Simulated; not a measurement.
```cif
data_structure
_symmetry_space_group_name_H-M 'P 1'
_symmetry_Int_Tables_number 1
_cell_length_a 3.6305
_cell_length_b 3.6305
_cell_length_c 4.8733
_cell_angle_alpha 90.000
_cell_angle_beta 90.000
_cell_angle_gamma 90.000
_cell_volume 64.23
loop_
_atom_site_label
_atom_site_type_symbol
_atom_site_fract_x
_atom_site_fract_y
_atom_site_fract_z
_atom_site_occupancy
Zr1 Zr 0.00000 0.50000 0.23421 1
Zr2 Zr 0.50000 0.00000 0.76579 1
O1 O 0.50000 0.50000 0.00000 1
O2 O 0.00000 0.00000 0.00000 1
```

Space group P4/nmm; a cell that goes back to a database of computed crystals (as listed there, or changed since), not necessarily the ambient phase.

All numbers below come from DFT PBE, scalar-relativistic, plane waves, PAW.

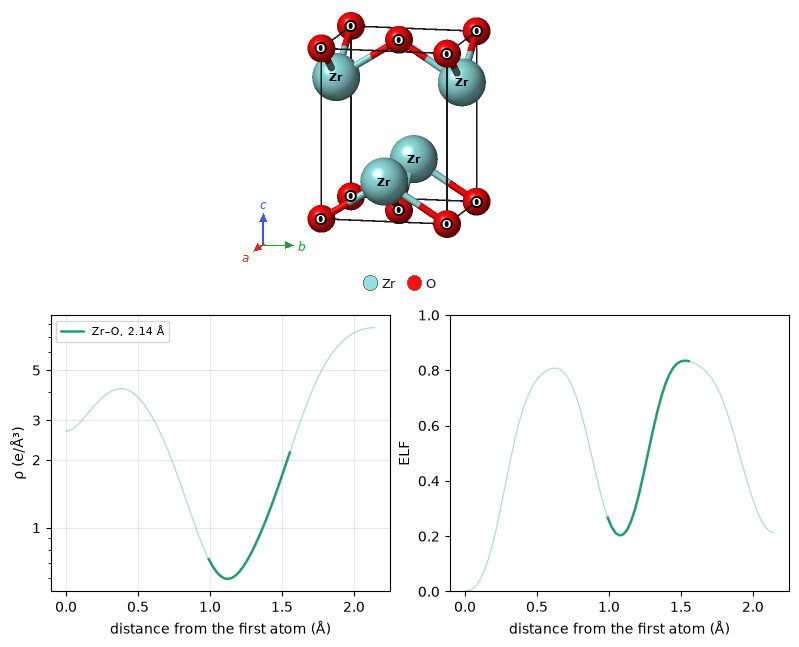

ZrO. Valence charge density (pseudo) and ELF along straight lines between neighbouring atoms. Thin, pale parts lie inside the atomic spheres. The structure is drawn too.

Core electrons are frozen (PAW), and the valence fields are smoothed inside the atomic spheres.

What can be read from the curves?

Zr–O (2.14 Å): the density is about 0.61 e/Å³ at the midpoint; the ELF peaks at about 0.85 in the valence shell of O, 0.6 Å from its nucleus, and drops to about 0.20 between the two atoms: no shared electron pair shows on this line.

The PBE cell relaxation behind this (4 atoms in its input) took 44 s of wall time on one thread of Intel Xeon Platinum 8488C (Sapphire Rapids), with a peak memory of 0.53 GiB. Launch command: `dft run input.yaml --threads 1 --pin off --max-ram 2560MiB --backend cpu --events-out ev --progress --plain --runs-dir out`. The host was shared with other jobs. The program was a development build.
